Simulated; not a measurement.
## Field-gradient calculation, with input and output: TlF3

The run: field-gradient calculation of TlF3 (16 atoms in the cell). Method and program: DFT, PBE, plane waves, PAW, no spin polarisation.

The structure derives from an entry of the Crystallography Open Database. Figures and captions count atoms from 1; the log counts them from 0 in places.

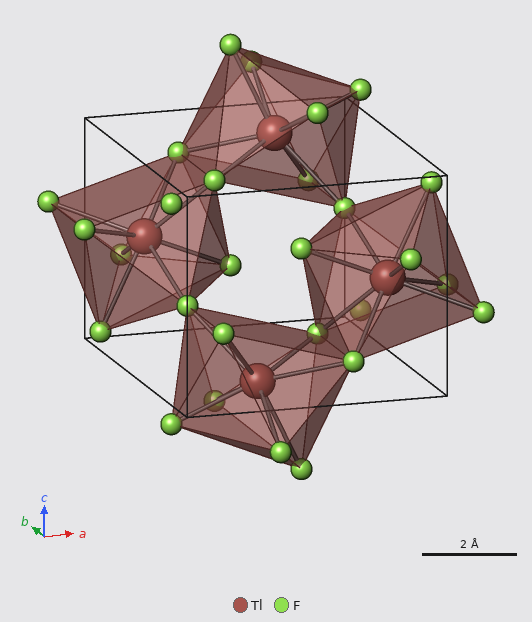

Fig. 1: The input geometry (polyhedral view of the cell of the calculation, seen slightly off an axis; polyhedra are completed across the faces of the cell).

Input
```yaml
crystal:
  lattice:
    - [5.825, 0.0, 0.0]
    - [0.0, 7.024, 0.0]
    - [0.0, 0.0, 4.851]
  atoms:
    - { symbol: Tl, position: [0.3694, 0.25, 0.0399] }
    - { symbol: Tl, position: [0.1306, 0.75, 0.5399] }
    - { symbol: Tl, position: [0.8694, 0.25, 0.4601] }
    - { symbol: Tl, position: [0.6306, 0.75, 0.9601] }
    - { symbol: F, position: [0.538, 0.25, 0.624] }
    - { symbol: F, position: [0.962, 0.75, 0.124] }
    - { symbol: F, position: [0.038, 0.25, 0.876] }
    - { symbol: F, position: [0.462, 0.75, 0.376] }
    - { symbol: F, position: [0.169, 0.074, 0.337] }
    - { symbol: F, position: [0.331, 0.926, 0.837] }
    - { symbol: F, position: [0.669, 0.426, 0.163] }
    - { symbol: F, position: [0.831, 0.574, 0.663] }
    - { symbol: F, position: [0.831, 0.926, 0.663] }
    - { symbol: F, position: [0.669, 0.074, 0.163] }
    - { symbol: F, position: [0.331, 0.574, 0.837] }
    - { symbol: F, position: [0.169, 0.426, 0.337] }
kpoints:
  mp_grid: { grid: [4, 3, 4] }
scf:
  occupations: { method: fermi_dirac, width: 0.02 }
  eigensolver: { kind: davidson }
hamiltonian:
  xc: pbe
  pseudopotentials: { kind: paw }
output:
  forces: true
  stress: true
  populations: true
  efg: { contact_densities: true }
basis:
  precision: f64
```

Command:
```bash
dft run input.yaml --threads 1 --pin off --max-ram 2560MiB --backend cpu --events-out ev --progress --plain --runs-dir out
```

What the program printed
```
Tl: output.efg is read without spin–orbit coupling, which moves field gradients at and beside such atoms by some per cent and up to a factor of two; PAW files take it under magnetization.noncollinear and magnetization.spin_orbit
Engine: dft, x86_64-unknown-linux-gnu
Pseudopotentials: kind: paw
Pseudopotential: Tl, paw, valence charge 13, recommended cutoff 420 eV (normal), Tl.paw
Pseudopotential: F, paw, valence charge 7, recommended cutoff 420 eV (normal), F.paw
Functional definition: PBE
  parameter kappa = 0.804
  parameter beta = 0.06672455060314922
  exchange = pbe_x(kappa = kappa, mu = beta*pi^2/3)
  correlation = pbe_c(beta = beta)
Crystal: 16 atoms, lattice volume = 198.478 Å³
Basis set: ecut = 420 eV, 3885 PW (Γ), exchange–correlation on 80×96×72 points (8 copies of the dense FFT grid, shifted against one another)
Bands: 84, of which v1, the nominal top of the filled ones, is band 68 counted from 1 (67 counted from 0)
Symmetry: 8 space group operations
Space group: Pnma (ITA 62), of the structure as read, at distance tolerance 5.8e-5 Å
k-points: 18 of 48
Non-local potential: Tl, projectors of the file, l = 0: 2, l = 1: 2, l = 2: 2, l = 3: 1
Non-local potential: F, projectors of the file, l = 0: 2, l = 1: 2, l = 2: 1
PAW form: soft (Blöchl's): semilocal exchange-correlation on the pseudo side does not see the compensation charge
PAW one-centre angular grid: Tl, 590 points (default); XC on 64 Gauss nodes
PAW one-centre angular grid: F, 110 points (default); XC on 64 Gauss nodes
Initial density: superposition of atomic densities (neutral atoms: chi_scale 0, normalization atom), corrected by the library's trained network
Initial wavefunctions: pseudopotential atomic-orbital guess
Functional: x = pbe(κ = 0.804, μ = 0.2195149727645171), c = pbe(β = 0.06672455060314922)
SCF iter   1: F=—  HF=-55470.913764 eV  |F-HF|=—  |Δ(HF+E_count)|=         —  Δρ=4.25e-3  dr2=1.45e-2  ethr=1.77e-3  ⟨swp⟩=7.1  Hψ=6735  notcnv=0
preconditioner: auto → Resta (q_TF=auto, 2.562 Å⁻¹)  ε∞=4.3  [insulator: Δε(μ)=1.708 eV  Ē_g=16.980 eV  σ=0.020 eV  W_gap=1.00  n_scr=54 (ndim 8)  ℏωp=30.7 eV  f_vac=0.058  D(μ)=0.00/eV (n_scr^D=0)  ε∞_Penn≈4.3]
SCF iter   2: F=—  HF=-55470.914589 eV  |F-HF|=—  |Δ(HF+E_count)|=   8.24e-4  Δρ=2.42e-3  dr2=4.21e-3  ethr=1.06e-5  ⟨swp⟩=6.2  Hψ=4063  notcnv=0  defer=18
SCF iter   3: F=—  HF=-55470.915042 eV  |F-HF|=—  |Δ(HF+E_count)|=   4.53e-4  Δρ=8.91e-4  dr2=1.01e-3  ethr=3.10e-6  ⟨swp⟩=3.2  Hψ=3579  notcnv=0  defer=3
iter 4 solved again at ethr=3.10e-8 eV; its pass at ethr=7.42e-7 eV (dr2=4.21e-5 eV) is discarded
SCF iter   4: F=—  HF=-55470.914827 eV  |F-HF|=—  |Δ(HF+E_count)|=   2.15e-4  Δρ=1.85e-4  dr2=4.27e-5  ethr=3.10e-8  ⟨swp⟩=3.0  Hψ=6323  notcnv=0  defer=1
SCF iter   5: F=—  HF=-55470.914413 eV  |F-HF|=—  |Δ(HF+E_count)|=   4.14e-4  Δρ=1.13e-4  dr2=1.70e-5  ethr=3.10e-8  ⟨swp⟩=3.1  Hψ=3366  notcnv=0  defer=1
SCF iter   6: F=—  HF=-55470.914412 eV  |F-HF|=—  |Δ(HF+E_count)|=   1.06e-6  Δρ=3.92e-5  dr2=2.35e-6  ethr=1.25e-8  ⟨swp⟩=3.1  Hψ=3263  notcnv=0  defer=1
SCF iter   7: F=—  HF=-55470.914412 eV  |F-HF|=—  |Δ(HF+E_count)|=   3.01e-7  Δρ=9.94e-6  dr2=2.27e-7  ethr=1.73e-9  ⟨swp⟩=3.1  Hψ=2963  notcnv=0  defer=1
SCF iter   8: F=-55470.914413 eV  HF=-55470.914413 eV  |F-HF|=5.85e-9  |Δ(HF+E_count)|=   2.06e-7  Δρ=3.02e-6  dr2=1.47e-8  ethr=1.67e-10  ⟨swp⟩=3.2  Hψ=3718  notcnv=0  defer=1
SCF 1 converged in 8 iterations: F = -55470.914413 eV  dr2 = 1.47e-8
  Residual-converged pass: ⟨swp⟩=3.0  Hψ=3089  notcnv=0  max |occ|·‖R‖ = 6.6e-6 eV (tolerance 6.7e-6 eV)  dr2=1.66e-8  dr2_onsite=3.11e-9  max |Δocc| = 0.0e0
  greatest PAW one-centre occupation: 0.978 electrons in one spin orbital (limit 2), on the Tl atom at site 2 (counted from 0), in its partial waves of l = 2
```

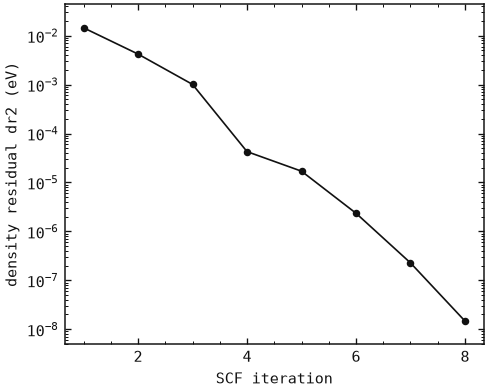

Fig. 2: Convergence of the self-consistent field: density residual dr2 against the SCF iteration. The residual falls at every step.

```
SCF converged after 8 iterations
Free energy (F): -55470.914413 eV
Harris-Foulkes:  -55470.914413 eV  (|F-HF|=5.85e-9)
Internal energy: -55470.914413 eV  (E = F + TS)
E sigma→0 (E₀):  -55470.914413 eV
Fermi energy:    5.547360 eV
--- Per-component energies (eV) ---
  E_band       = -281.214927
  E_kinetic    = 3852.547715
  E_local      = -9698.115924  (includes V_loc(G=0)·N_el)
  E_nonlocal   = 2165.038631
  E_hartree    = 3569.568625
  E_xc         = -1854.031445
  E_vxc        = -1765.729897  (∫ρ·V_xc dr)
  E_paw        = -43122.381456  (= ΣΔE_a)
  E_vpaw       = -1974.119318  (= ΣTr[D̂ρ^β])
  E_aug_tail   = 0.024756  (compensation charges beyond the density's cutoff)
  E_ewald      = -10383.565314
  E_smearing   = -0.000000  (= −TS)
  E_closure    = 0.000000  (closes the sum)
  Σ components = -55470.914413   (vs F -55470.914413, Δ=0.00e0)
--- Forces (eV/Å), atoms counted from 1 ---
  atom   1  Tl     0.77152968     0.00000000    -0.30990539
  atom   2  Tl    -0.77152968    -0.00000000    -0.30990539
  atom   3  Tl     0.77152968     0.00000000     0.30990539
  atom   4  Tl    -0.77152968    -0.00000000     0.30990539
  atom   5  F     -0.63461164     0.00000000     0.48140239
  atom   6  F      0.63461164     0.00000000     0.48140239
  atom   7  F     -0.63461164    -0.00000000    -0.48140239
  atom   8  F      0.63461164     0.00000000    -0.48140239
  atom   9  F     -0.19014104    -0.66888863     0.33433094
  atom  10  F      0.19014104     0.66888863     0.33433094
  atom  11  F     -0.19014104     0.66888863    -0.33433094
  atom  12  F      0.19014104    -0.66888863    -0.33433094
  atom  13  F      0.19014104     0.66888863    -0.33433094
  atom  14  F     -0.19014104    -0.66888863    -0.33433094
  atom  15  F      0.19014104    -0.66888863     0.33433094
  atom  16  F     -0.19014104     0.66888863     0.33433094
  max |Σ_I F_I| component: 3.33e-16 eV/Å
--- Stress (GPa, compression-positive) ---
       10.830308       0.000000       0.000000
        0.000000       9.514492       0.000000
        0.000000       0.000000       7.957708
  P = ⅓ Tr σ = 9.4342 GPa (94.342 kbar)
--- PAW observables at the nuclei: V_zz in 10²¹ V/m², potentials from the cell's mean, atoms counted from 1 ---
  atom   1  Tl V_zz =   -18.988644   η = 0.2825   by run symmetry: allowed
            electrostatic potential = -17131.746784 V   contact ρ = 15282480.419440 e/Å³
  atom   2  Tl V_zz =   -18.988644   η = 0.2825   by run symmetry: allowed
            electrostatic potential = -17131.746784 V   contact ρ = 15282480.419440 e/Å³
  atom   3  Tl V_zz =   -18.988644   η = 0.2825   by run symmetry: allowed
            electrostatic potential = -17131.746784 V   contact ρ = 15282480.419440 e/Å³
  atom   4  Tl V_zz =   -18.988644   η = 0.2825   by run symmetry: allowed
            electrostatic potential = -17131.746784 V   contact ρ = 15282480.419440 e/Å³
  atom   5  F  V_zz =   +14.851934   η = 0.5358   by run symmetry: allowed
            electrostatic potential = -741.447966 V   contact ρ = 3128.885574 e/Å³
  atom   6  F  V_zz =   +14.851934   η = 0.5358   by run symmetry: allowed
            electrostatic potential = -741.447966 V   contact ρ = 3128.885574 e/Å³
  atom   7  F  V_zz =   +14.851934   η = 0.5358   by run symmetry: allowed
            electrostatic potential = -741.447966 V   contact ρ = 3128.885574 e/Å³
  atom   8  F  V_zz =   +14.851934   η = 0.5358   by run symmetry: allowed
            electrostatic potential = -741.447966 V   contact ρ = 3128.885574 e/Å³
  atom   9  F  V_zz =   -11.169194   η = 0.3841   by run symmetry: allowed
            electrostatic potential = -741.354289 V   contact ρ = 3128.978308 e/Å³
  atom  10  F  V_zz =   -11.169194   η = 0.3841   by run symmetry: allowed
            electrostatic potential = -741.354289 V   contact ρ = 3128.978308 e/Å³
  atom  11  F  V_zz =   -11.169194   η = 0.3841   by run symmetry: allowed
            electrostatic potential = -741.354289 V   contact ρ = 3128.978308 e/Å³
  atom  12  F  V_zz =   -11.169194   η = 0.3841   by run symmetry: allowed
            electrostatic potential = -741.354289 V   contact ρ = 3128.978308 e/Å³
  atom  13  F  V_zz =   -11.169194   η = 0.3841   by run symmetry: allowed
            electrostatic potential = -741.354289 V   contact ρ = 3128.978308 e/Å³
  atom  14  F  V_zz =   -11.169194   η = 0.3841   by run symmetry: allowed
            electrostatic potential = -741.354289 V   contact ρ = 3128.978308 e/Å³
  atom  15  F  V_zz =   -11.169194   η = 0.3841   by run symmetry: allowed
            electrostatic potential = -741.354289 V   contact ρ = 3128.978308 e/Å³
  atom  16  F  V_zz =   -11.169194   η = 0.3841   by run symmetry: allowed
            electrostatic potential = -741.354289 V   contact ρ = 3128.978308 e/Å³
--- Band table (eV; the first three rows and the last of 18) ---
  k-point 0: bands = ["-16.2768", "-15.7221", "-15.6521", "-15.6091", "-15.5358", "-15.3996", "-15.3958", "-15.3479", "-15.3154", "-15.2646", "-15.2057", "-15.1969", "-3.9127", "-3.9019", "-3.7785", "-3.7287", "-3.7092", "-3.5957", "-3.5534", "-3.5201", "-3.4740", "-3.4163", "-3.3732", "-3.3312", "-3.1113", "-3.0886", "-3.0834", "-3.0507", "-3.0065", "-3.0042", "-2.9994", "-2.9843", "-0.9993", "-0.1109", "0.2745", "1.5878", "1.6607", "1.7167", "1.7530", "2.2735", "2.3119", "2.6999", "2.7385", "2.7430", "2.7837", "2.9381", "3.3578", "3.4098", "3.4441", "3.4817", "3.6459", "3.6723", "3.8682", "3.8813", "3.9245", "4.0526", "4.0664", "4.0752", "4.1191", "4.2842", "4.3332", "4.3877", "4.3974", "4.4764", "4.4983", "4.5305", "4.6571", "4.6666", "6.3548", "9.1434", "10.1238", "10.4636", "14.0263", "15.2028", "15.7557", "16.5247", "16.7282", "17.0732", "17.0743", "17.2865", "17.5411", "17.7410", "18.2955", "19.5483"]
  k-point 1: bands = ["-16.1752", "-15.7331", "-15.6367", "-15.6026", "-15.4992", "-15.4775", "-15.4064", "-15.3355", "-15.3100", "-15.2957", "-15.2489", "-15.2093", "-3.9209", "-3.8863", "-3.7226", "-3.6935", "-3.6849", "-3.6714", "-3.5200", "-3.5085", "-3.4829", "-3.4811", "-3.3114", "-3.2630", "-3.1402", "-3.1197", "-3.1156", "-3.1015", "-3.0704", "-3.0247", "-3.0032", "-2.9290", "-0.7028", "-0.2286", "0.1414", "1.3547", "1.5940", "1.6629", "1.9545", "1.9590", "2.2217", "2.4883", "2.7438", "2.8837", "2.9209", "3.0813", "3.1087", "3.4451", "3.5352", "3.6245", "3.6638", "3.7767", "3.8649", "3.8880", "3.9975", "4.0198", "4.0614", "4.0881", "4.1275", "4.2662", "4.2885", "4.3250", "4.3715", "4.4049", "4.4892", "4.4987", "4.6478", "4.6665", "7.3069", "9.2716", "9.9894", "10.1196", "14.2700", "15.0049", "15.8493", "16.1413", "16.3176", "16.4978", "16.7302", "17.3281", "17.4131", "17.9201", "19.0577", "19.0612"]
  k-point 2: bands = ["-15.9287", "-15.9287", "-15.6062", "-15.6062", "-15.4579", "-15.4579", "-15.4079", "-15.4079", "-15.3184", "-15.3184", "-15.2498", "-15.2498", "-3.9038", "-3.9038", "-3.7251", "-3.7251", "-3.6475", "-3.6475", "-3.5253", "-3.5253", "-3.4029", "-3.4029", "-3.2289", "-3.2289", "-3.2047", "-3.2047", "-3.1676", "-3.1676", "-3.1001", "-3.1001", "-2.9328", "-2.9328", "-0.1737", "-0.1737", "0.1486", "0.1486", "1.8320", "1.8320", "1.9349", "1.9349", "2.1714", "2.1714", "2.9845", "2.9845", "3.0529", "3.0529", "3.2979", "3.2979", "3.5508", "3.5508", "3.7926", "3.7926", "3.9067", "3.9067", "3.9410", "3.9410", "4.0469", "4.0469", "4.1553", "4.1553", "4.2736", "4.2736", "4.4484", "4.4484", "4.4657", "4.4657", "4.6677", "4.6677", "8.9256", "8.9256", "9.6356", "9.6356", "15.0892", "15.0892", "15.2389", "15.2389", "15.9377", "15.9377", "17.6894", "17.6894", "17.7989", "17.7989", "18.2762", "18.2762"]
  k-point 17: bands = ["-15.7799", "-15.7799", "-15.7219", "-15.7219", "-15.4899", "-15.4899", "-15.4764", "-15.4764", "-15.2645", "-15.2645", "-15.2422", "-15.2422", "-3.6614", "-3.6614", "-3.6230", "-3.6230", "-3.5533", "-3.5533", "-3.5506", "-3.5506", "-3.4902", "-3.4902", "-3.4504", "-3.4504", "-3.2722", "-3.2722", "-3.2263", "-3.2263", "-3.1049", "-3.1049", "-3.0602", "-3.0602", "0.0239", "0.0239", "0.3711", "0.3711", "1.9252", "1.9252", "2.1348", "2.1348", "2.3611", "2.3611", "2.5652", "2.5652", "2.7382", "2.7382", "2.8712", "2.8712", "3.6335", "3.6335", "3.6671", "3.6671", "3.9253", "3.9253", "3.9693", "3.9693", "4.1992", "4.1992", "4.2852", "4.2852", "4.3558", "4.3558", "4.4195", "4.4195", "4.4690", "4.4690", "4.5634", "4.5634", "9.3987", "9.3987", "9.6557", "9.6557", "14.5090", "14.5090", "14.9090", "14.9090", "16.1389", "16.1389", "17.1047", "17.1047", "19.0077", "19.0077", "19.1122", "19.1122"]
--- Löwdin populations: 16 sites ---
  site symbol       q [e]
     0     Tl     11.6759
     1     Tl     11.6759
     2     Tl     11.6759
     3     Tl     11.6759
     4      F      7.4108
     5      F      7.4108
     6      F      7.4108
     7      F      7.4108
     8      F      7.4102
     9      F      7.4102
    10      F      7.4102
    11      F      7.4102
    12      F      7.4102
    13      F      7.4102
    14      F      7.4102
    15      F      7.4102
  spilling = 0.002735 (of n_electrons = 136.000000)
```

File populations.tsv
```
# site	symbol	l	j	q
# orbitals = lowdin
# n_electrons = 136.000000
# spilling = 0.002735
0	Tl	0_6S	-	0.760672
0	Tl	1_6P	-	0.935204
0	Tl	2_5D	-	9.979974
1	Tl	0_6S	-	0.760672
1	Tl	1_6P	-	0.935204
1	Tl	2_5D	-	9.979974
2	Tl	0_6S	-	0.760672
2	Tl	1_6P	-	0.935204
2	Tl	2_5D	-	9.979974
3	Tl	0_6S	-	0.760672
3	Tl	1_6P	-	0.935204
3	Tl	2_5D	-	9.979974
4	F	0_2S	-	1.867571
4	F	1_2P	-	5.543277
5	F	0_2S	-	1.867571
5	F	1_2P	-	5.543277
6	F	0_2S	-	1.867571
6	F	1_2P	-	5.543277
7	F	0_2S	-	1.867571
7	F	1_2P	-	5.543277
8	F	0_2S	-	1.871475
8	F	1_2P	-	5.538688
9	F	0_2S	-	1.871475
9	F	1_2P	-	5.538688
10	F	0_2S	-	1.871475
10	F	1_2P	-	5.538688
11	F	0_2S	-	1.871475
11	F	1_2P	-	5.538688
12	F	0_2S	-	1.871475
12	F	1_2P	-	5.538688
13	F	0_2S	-	1.871475
13	F	1_2P	-	5.538688
14	F	0_2S	-	1.871475
14	F	1_2P	-	5.538688
15	F	0_2S	-	1.871475
15	F	1_2P	-	5.538688
```

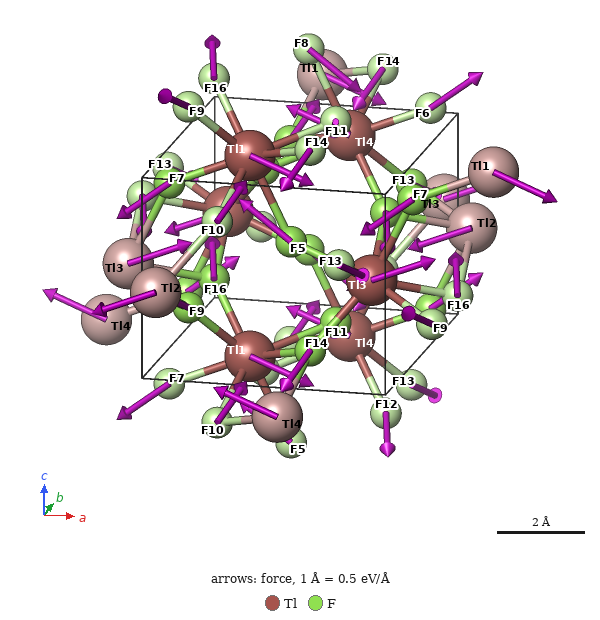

Fig. 3: Forces on the atoms as pink arrows (ball-and-stick view of the cell of the calculation, seen slightly off an axis; neighbours outside the cell are drawn fainter; atoms are numbered from 1 in the order of the input). The largest act on all 4 Tl atoms (0.83 eV/Å); F5, F6, F7, F8 (0.80 eV/Å); F9, F10, F11, F12, F13, F14 and 2 more (0.77 eV/Å). The geometry is not a stationary point of this energy.

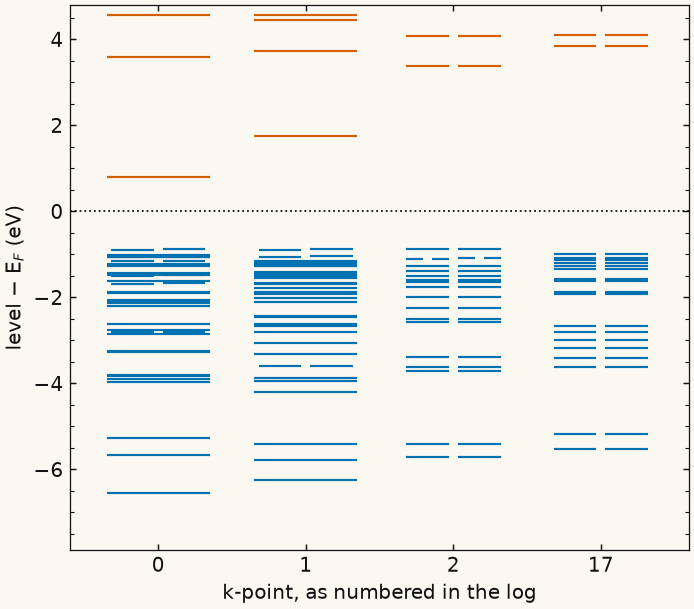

Fig. 4: Kohn–Sham levels near the Fermi level (dotted) at the few k-points that the log prints; levels within 0.02 eV of each other stand side by side. Among these points the highest filled and lowest empty levels are 1.69 eV apart; the gap on the full mesh, 1.67 eV, has an edge at a point that isn't printed.

Summary

```json
{"quantity": "outcome", "value": "converged"}
{"quantity": "space group (tolerance 0.01 Å)", "value": "Pnma (62)"}
{"quantity": "electrons treated", "value": "136"}
{"quantity": "free energy", "value": "−55470.9144 eV"}
{"quantity": "Fermi energy", "value": "5.547 eV"}
{"quantity": "gap on the k-point mesh", "value": "1.67 eV"}
{"quantity": "pressure", "value": "9.43 GPa"}
{"quantity": "field gradient V_zz (10²¹ V/m²)", "value": "Tl −18.99, Tl −18.99, Tl −18.99, Tl −18.99, F 14.85, F 14.85, F 14.85, F 14.85 (the first 8 of 16 sites)"}
{"quantity": "largest force (length of the vector)", "value": "0.831 eV/Å"}
{"quantity": "hardware", "value": "1 thread of AMD EPYC (Zen 5), 192 GiB of memory available, shared host"}
{"quantity": "wall time", "value": "14 s"}
{"quantity": "peak memory", "value": "0.6 GiB"}
```

Remarks

Settings chosen away from the usual ones: scf.eigensolver.kind = "davidson", basis.precision = "f64". Warnings of the run: the field gradients leave out spin–orbit coupling. Spin–orbit coupling is left out, which matters for Tl. The cell is under a pressure of 9.4 GPa at this level, so it is not at its equilibrium volume.
